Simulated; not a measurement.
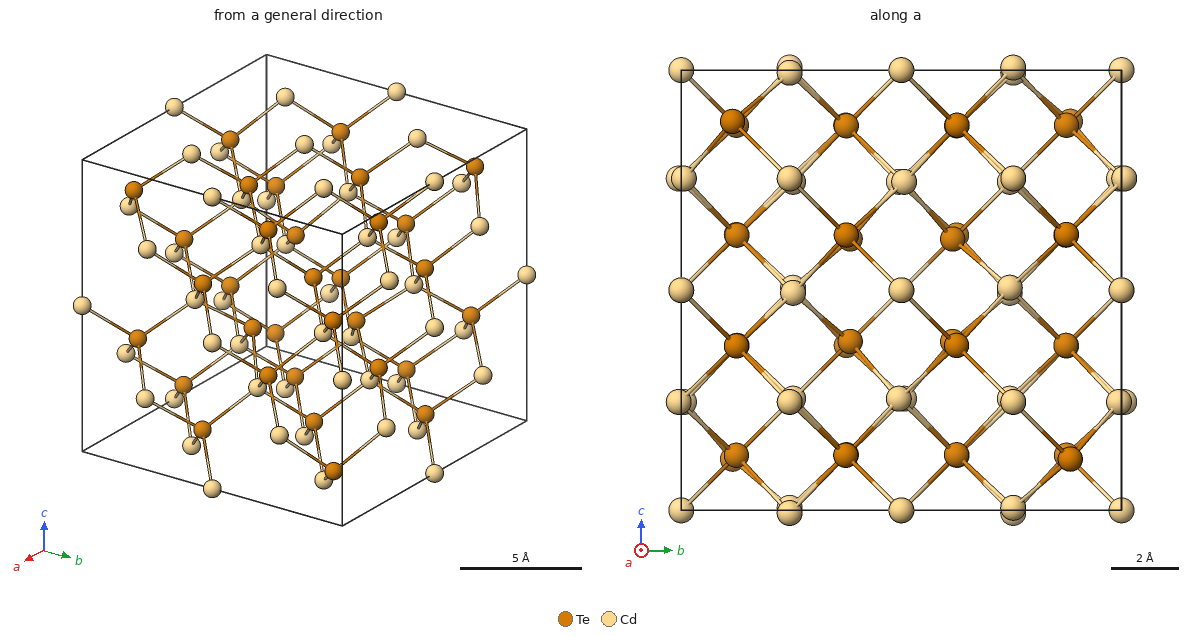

The image is a ball-and-stick drawing of a crystal, viewed from a general direction and along the a axis. The outline marks the drawn cell (a repeat of the simulation cell).

The composition is Cd₁₅Te₁₆.

Q: Describe the environment of the Cd atoms.

A: Each Cd has four Te in a tetrahedral arrangement at about 2.8 to 2.9 Å.

Q: Describe the connectivity.

A: The bonds build a three-dimensional framework.

Its origin is a structure listed in the Materials Project, repeated into a supercell with a point defect put in. The atoms were relaxed in a fixed cell with the program, DFT PBE, scalar-relativistic, plane waves, PAW.

Run time: the PBE relaxation behind this (31 atoms in its input) took 8.5 min on 4 threads of virtual AMD Turin (Zen 5), with a peak memory of 7.1 GiB. The host was shared, so the time is rough. The program was a development build.
